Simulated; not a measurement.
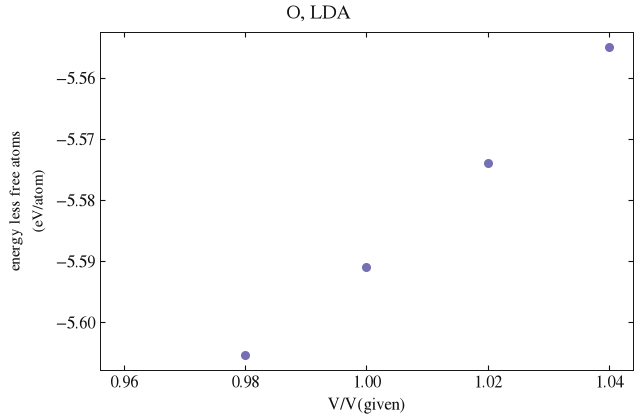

The figure shows the energy less free atoms against V/V(given) for O, space group Fmmm (No. 69).

Cell as given: a = 4.333 Å, b = 4.178 Å, c = 2.414 Å, α = 77.08°, β = 70.03°, γ = 32.89°; 2 atoms.

Calculation: periodic Kohn-Sham DFT of a crystal at fixed atoms, scaled to the stated factor times the given cell, energy less spherical unpolarised free atoms. Level: LDA.

- method: all-electron LAPW
- relativity: scalar
- k mesh: 14×14×14
- occupations: Fermi–Dirac
- smearing width: 0.08 eV
- basis error target: 1 (meV/atom)
- nucleus: Gaussian

V(given) is 11.07 Å³/atom.

The point at V/V(given) 0.96 is left out of the plot. What does the calculation give there?

```csv
V/V(given),energy less free atoms (eV/atom)
0.96,-5.6169
```

Limits of the calculation: a lower magnetic state may exist; the volumes run don't bracket the minimum of the energy, so any equilibrium value is extrapolated; the atomic fractions, and in a volume scan the shape, are frozen while scaling, which makes layered, chain and framework solids too stiff.

Run times: 5 timed runs behind this (inputs of 2 atoms) needed 3.6 to 4 min of wall time each (median 3.7 min), on one thread of Arm Neoverse N1. Launch command: `dft run input.yaml --threads 1 --pin off --max-ram 2048MiB --backend cpu --events-out ev --progress --plain --runs-dir out`. The hosts were shared, and the program was a development build.
